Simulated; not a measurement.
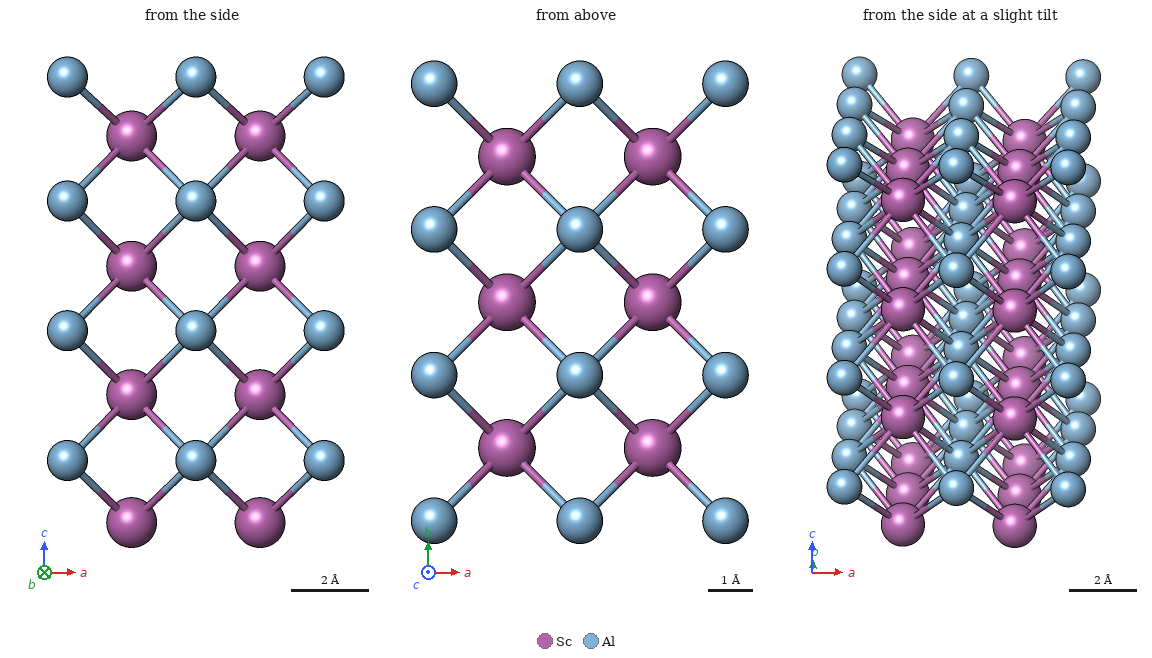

A ball-and-stick picture of a periodic slab, seen from the side, from above and from the side at a slight tilt. The surface normal points up in side views; the vacuum is left out. 2×3 cells are drawn in the plane, with atoms at the edges repeated.

The cell holds 4 Sc, 4 Al. The slab was cut from bulk ScAl (Pm-3m).

**Which atoms form the outer planes?**

The top face ends in Al, the bottom face in Sc. The faces differ, so the slab can carry a dipole.

**Read the thickness off the scale bar.**

About 12 Å from the lowest to the highest atom.

**Give the sequence of planes from the top.**

Eight planes: Al / Sc / Al / Sc / Al / Sc / Al / Sc.

**What facet is shown?**

(1 0 0).

Level of theory and settings: unnamed code, DFT PBEsol, scalar-relativistic, plane waves, PAW, an energy cutoff of 420 eV, 10×10×1 k-mesh, Gaussian smearing of 0.1 eV, no spin polarisation.

**What is the work function on either side?**

3.82 eV at the top and 3.43 eV at the bottom.

Origin of the cell: a structure listed in the Materials Project, from which, or from its relaxed cell, a slab was cut. The atoms were relaxed in a fixed cell with DFT PBEsol, scalar-relativistic, plane waves, PAW.

Timing: the PBEsol relaxation behind this (8 atoms in its input) took 53 s on one thread of Intel Xeon 6975P-C (Granite Rapids), with a peak memory of 0.57 GiB. The command was `dft run input.yaml --threads 1 --pin off --max-ram 2560MiB --backend cpu --events-out ev --progress --plain --runs-dir out`. The host was shared, so the time is rough. The program was a development build.
